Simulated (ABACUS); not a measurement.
## Geometry relaxation of BaO (part 2 of 2)

BaO (Fm-3m, 2 atoms in the cell); Kohn-Sham DFT of a periodic cell, AM05, PseudoDojo NC SR 0.4.1 PBEsol standard, no spin polarisation (ABACUS 3.10.1); cutoff 1142.88 eV, 6×6×6 k-mesh, fermi-dirac of 0.05 eV. The structure derives from an entry of the Crystallography Open Database.

Geometry of the input (Å; fractional positions):
```
3.8891  0.0000  0.0000
1.9445  3.3680  0.0000
1.9445  1.1227  3.1754
Ba 0.0000  0.0000  0.0000
O  0.5000  0.5000  0.5000
```

**The program's output, continued**
```
 PARALLEL PW FOR WAVE FUNCTIONS
     PROC   COLUMNS(POT)             PW
        1            361           4381
 --------------- sum -------------------
        1            361           4381

 SETUP NONLOCAL PSEUDOPOTENTIALS IN PLANE WAVE BASIS
 Ba non-local projectors:
 projector 1 L=0
 projector 2 L=0
 projector 3 L=1
 projector 4 L=1
 projector 5 L=2
 projector 6 L=2
 O non-local projectors:
 projector 1 L=0
 projector 2 L=0
 projector 3 L=1
 projector 4 L=1
 projector 5 L=2
      TOTAL NUMBER OF NONLOCAL PROJECTORS = 31

 Init Non-Local PseudoPotential table :
 Init Non-Local-Pseudopotential done.

                                     npwx = 3723

 Make real space PAO into reciprocal space.
       max mesh points in Pseudopotential = 1001
     dq(describe PAO in reciprocal space) = 0.01
                                    max q = 1104

 number of pseudo atomic orbitals for Ba is 3
WARNING: norm of atomic wavefunction # 3 of atomic type Ba is 0.996178, renormalized

 number of pseudo atomic orbitals for O is 2

 -------------------------------------------
 SELF-CONSISTENT
 -------------------------------------------
                                 init_chg = atomic

 PW ALGORITHM --------------- ION=   1  ELEC=   1--------------------------------

 Density error is 0.688449918251
                          Error Threshold = 0.01
----------------------------------------------------------
     Energy           Rydberg                 eV
----------------------------------------------------------
 E_KohnSham     -88.9537481957       -1210.2778339182
 E_Harris       -85.4514592705       -1162.6267484936
 E_Fermi        0.5534712393         7.5303625334
----------------------------------------------------------

 PW ALGORITHM --------------- ION=   1  ELEC=   2--------------------------------

 Density error is 1.80137776107
                          Error Threshold = 0.00430281198907
----------------------------------------------------------
     Energy           Rydberg                 eV
----------------------------------------------------------
 E_KohnSham     -88.9240686350       -1209.8740227787
 E_Harris       -95.6175064916       -1300.9429168376
 E_Fermi        0.8172978992         11.1199083925
----------------------------------------------------------

 PW ALGORITHM --------------- ION=   1  ELEC=   3--------------------------------

 Density error is 0.0404886914981
                          Error Threshold = 0.00430281198907
----------------------------------------------------------
     Energy           Rydberg                 eV
----------------------------------------------------------
 E_KohnSham     -89.2528552662       -1214.3473943895
 E_Harris       -88.3935679146       -1202.6561901890
 E_Fermi        0.6936033897         9.4369582515
----------------------------------------------------------

 PW ALGORITHM --------------- ION=   1  ELEC=   4--------------------------------

 Density error is 0.0701115918642
                          Error Threshold = 0.000253054321863
----------------------------------------------------------
     Energy           Rydberg                 eV
----------------------------------------------------------
 E_KohnSham     -89.2596673585       -1214.4400776603
 E_Harris       -90.4470884547       -1230.5957704942
 E_Fermi        0.7443027383         10.1267582780
----------------------------------------------------------

 PW ALGORITHM --------------- ION=   1  ELEC=   5--------------------------------

 Density error is 9.55556277185e-05
                          Error Threshold = 0.000253054321863
----------------------------------------------------------
     Energy           Rydberg                 eV
----------------------------------------------------------
 E_KohnSham     -89.2693937085       -1214.5724114415
 E_Harris       -89.3110549398       -1215.1392415717
 E_Fermi        0.7109314986         9.6727192685
----------------------------------------------------------

 PW ALGORITHM --------------- ION=   1  ELEC=   6--------------------------------

 Density error is 2.94215003462e-06
                          Error Threshold = 5.97222673241e-07
----------------------------------------------------------
     Energy           Rydberg                 eV
----------------------------------------------------------
 E_KohnSham     -89.2694460152       -1214.5731231106
 E_Harris       -89.2750684582       -1214.6496203714
 E_Fermi        0.7113607601         9.6785596714
----------------------------------------------------------

 PW ALGORITHM --------------- ION=   1  ELEC=   7--------------------------------

 Density error is 1.68486208894e-05
                          Error Threshold = 1.83884377164e-08
----------------------------------------------------------
     Energy           Rydberg                 eV
----------------------------------------------------------
 E_KohnSham     -89.2694422448       -1214.5730718107
 E_Harris       -89.2870338132       -1214.8124173787
 E_Fermi        0.7119956966         9.6871984254
----------------------------------------------------------

 PW ALGORITHM --------------- ION=   1  ELEC=   8--------------------------------

 Density error is 2.1289242899e-08
                          Error Threshold = 1.83884377164e-08
----------------------------------------------------------
     Energy           Rydberg                 eV
----------------------------------------------------------
 E_KohnSham     -89.2694447294       -1214.5731056162
 E_Harris       -89.2699113303       -1214.5794540468
 E_Fermi        0.7120140814         9.6874485627
----------------------------------------------------------

 PW ALGORITHM --------------- ION=   1  ELEC=   9--------------------------------

 Density error is 3.00778917261e-08
                          Error Threshold = 1.33057768119e-10
----------------------------------------------------------
     Energy           Rydberg                 eV
----------------------------------------------------------
 E_KohnSham     -89.2694447273       -1214.5731055878
 E_Harris       -89.2702918137       -1214.5846307888
 E_Fermi        0.7120263896         9.6876160247
----------------------------------------------------------

 PW ALGORITHM --------------- ION=   1  ELEC=  10--------------------------------

 Density error is 3.78684850561e-10
                          Error Threshold = 1.33057768119e-10
----------------------------------------------------------
     Energy           Rydberg                 eV
----------------------------------------------------------
 E_KohnSham     -89.2694447324       -1214.5731056568
 E_KS(sigma->0) -89.2694447324       -1214.5731056567
 E_Harris       -89.2693690022       -1214.5720752939
 E_band         -1.0005453999        -13.6131185461
 E_one_elec     -9.9082394069        -134.8085130814
 E_Hartree      14.3477012601        195.2104903390
 E_xc           -21.5323024082       -292.9620038105
 E_Ewald        -72.1766041774       -982.0130791037
 E_entropy(-TS) -0.0000000000        -0.0000000002
 E_descf        0.0000000000         0.0000000000
 E_exx          0.0000000000         0.0000000000
 E_Fermi        0.7120189193         9.6875143867
----------------------------------------------------------

 charge density convergence is achieved
 final etot is -1214.5731057 eV
 EFERMI = 9.6875143867 eV

 STATE ENERGY(eV) AND OCCUPATIONS    NSPIN == 1
 1/4 kpoint (Cartesian) = 0.0000 0.0000 0.0000 (3719 pws)
       1       -17.2212     0.00925926
       2       -6.22216     0.00925926
       3       -1.69694     0.00925926
       4       -1.69694     0.00925926
       5       -1.69694     0.00925926
       6        8.27031     0.00925926
       7        8.27031     0.00925926
       8        8.27031     0.00925926
       9        12.2112    1.11266e-24
      10        13.3645    1.06876e-34
      11        13.3645    1.06876e-34
      12        13.3645    1.06876e-34

 2/4 kpoint (Cartesian) = 0.042620 0.024606 0.017399 (3716 pws)
       1       -17.1582      0.0740741
       2       -6.41377      0.0740741
       3       -1.75125      0.0740741
       4       -1.72818      0.0740741
       5       -1.72818      0.0740741
       6        7.74027      0.0740741
       7        7.94661      0.0740741
       8        7.94661      0.0740741
       9        13.0575    3.96768e-31
      10        13.4121    3.29733e-34
      11        13.8637    3.94421e-38
      12        13.8637    3.94421e-38

 3/4 kpoint (Cartesian) = 0.085239 0.049213 0.034799 (3723 pws)
       1       -17.0276      0.0740741
       2       -6.79674      0.0740741
       3       -1.84943      0.0740741
       4       -1.78866      0.0740741
       5       -1.78866      0.0740741
       6        6.96604      0.0740741
       7        7.40028      0.0740741
       8        7.40028      0.0740741
       9        13.2839    4.28365e-33
      10        15.0827    1.01861e-48
      11        15.0827    1.01861e-48
      12        15.5558    7.91785e-53

 4/4 kpoint (Cartesian) = 0.12786 0.073819 0.052198 (3708 pws)
       1       -16.9596      0.0370370
       2       -6.98822      0.0370370
       3       -1.89382      0.0370370
       4       -1.81794      0.0370370
       5       -1.81794      0.0370370
       6        6.64585      0.0370370
       7        7.16252      0.0370370
       8        7.16252      0.0370370
       9        13.6098    3.16373e-36
      10        15.8629    8.50109e-56
      11        15.8629    8.50109e-56
      12        16.7282    2.59590e-63

------------------------------------------------------------------------------------------
 TOTAL-FORCE (eV/Angstrom)
------------------------------------------------------------------------------------------
                       Ba1         0.0000000000         0.0000000000         0.0000000000
                        O1         0.0000000000         0.0000000000         0.0000000000
------------------------------------------------------------------------------------------

----------------------------------------------------------------
 TOTAL-STRESS (KBAR)
----------------------------------------------------------------
        -0.1271026106         0.0000000000         0.0000000000
         0.0000000000        -0.1271026106         0.0000000000
         0.0000000000         0.0000000000        -0.1271026106
----------------------------------------------------------------
 TOTAL-PRESSURE: -0.127103 KBAR

 --------------------------------------------
 !FINAL_ETOT_IS -1214.5731056568142776 eV
 --------------------------------------------
```

**File opt.log**
```
                Step[ FC]          Energy          fmax
BFGSLineSearch:    0[  0]    -1214.570430       0.1610
BFGSLineSearch:    1[  2]    -1214.573106       0.0017
```

**Trajectory as extended XYZ (Å, eV, eV/Å), 2 frames, from step=0 to step=1**
```
2
Lattice="3.8891 0.0000 0.0000 1.9445 3.3680 0.0000 1.9445 1.1227 3.1754" Properties=species:S:1:pos:R:3:forces:R:3 step=0 energy=-1214.57043 pressure_GPa=1.24
Ba    0.0000    0.0000    0.0000    0.0000   0.0000   0.0000
O     3.8891    2.2454    1.5877    0.0000   0.0000   0.0000
2
Lattice="3.9106 0.0000 0.0000 1.9553 3.3866 -0.0000 1.9553 1.1289 3.1930" Properties=species:S:1:pos:R:3:forces:R:3 step=1 energy=-1214.57311 pressure_GPa=-0.01
Ba    0.0000    0.0000    0.0000    0.0000   0.0000   0.0000
O     3.9106    2.2578    1.5965    0.0000   0.0000   0.0000
```

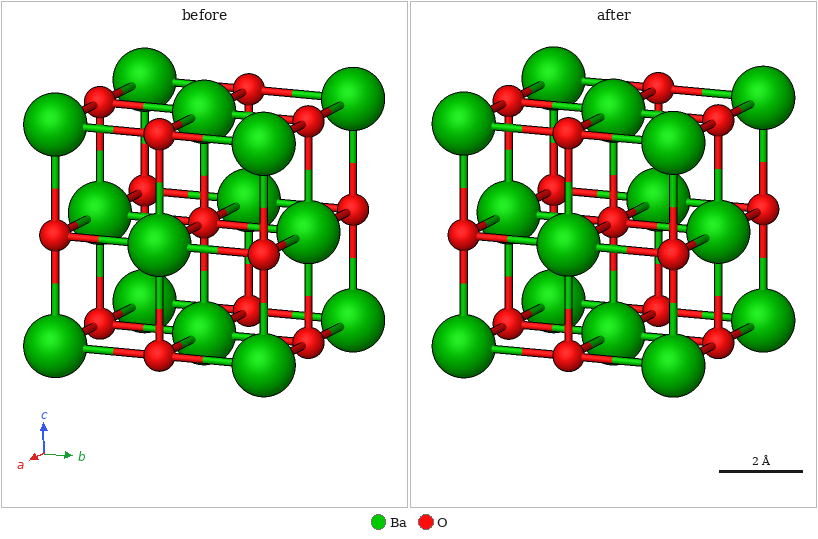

Before (left) and after (right) the relaxation, at one scale (ball-and-stick view of the cell 4 times as large as that of the calculation, set on its symmetry axes, seen slightly off an axis). The atoms keep their places relative to the cell (all moves are under 0.005 Å). The drawn cell changes as follows: a = b = c 5.500 → 5.530 Å (+0.6 %); the volume changes by +1.7 %. Among the contacts that change: Ba1–O2 2.750 → 2.765 Å. The space group stays Fm-3m (No. 225). The energy falls by 1.3 meV per atom in 1 geometry step. All forces vanish by symmetry, so only the cell relaxes. The pressure goes from 1.24 to −0.01 GPa. (Atoms are counted from 1 in the order of the input.)

**Results in brief**

| quantity | value |
| --- | --- |
| outcome | converged |
| space group (tolerance 0.01 Å) | Fm-3m (225) |
| electrons treated | 16 |
| free energy | −1214.5731 eV |
| Fermi energy | 9.688 eV |
| gap on the k-point mesh | 1.97 eV |
| pressure | −0.01 GPa |
| final volume | 42.29 Å³ |
| largest force (length of the vector) at the end | under 0.001 eV/Å |
| final cell | a = 3.911 Å, b = 3.911 Å, c = 3.911 Å, α = 60.00°, β = 60.00°, γ = 60.00° |

Hardware: 4 MPI ranks of Intel Xeon Platinum 8488C (Sapphire Rapids). The host was shared with other jobs.
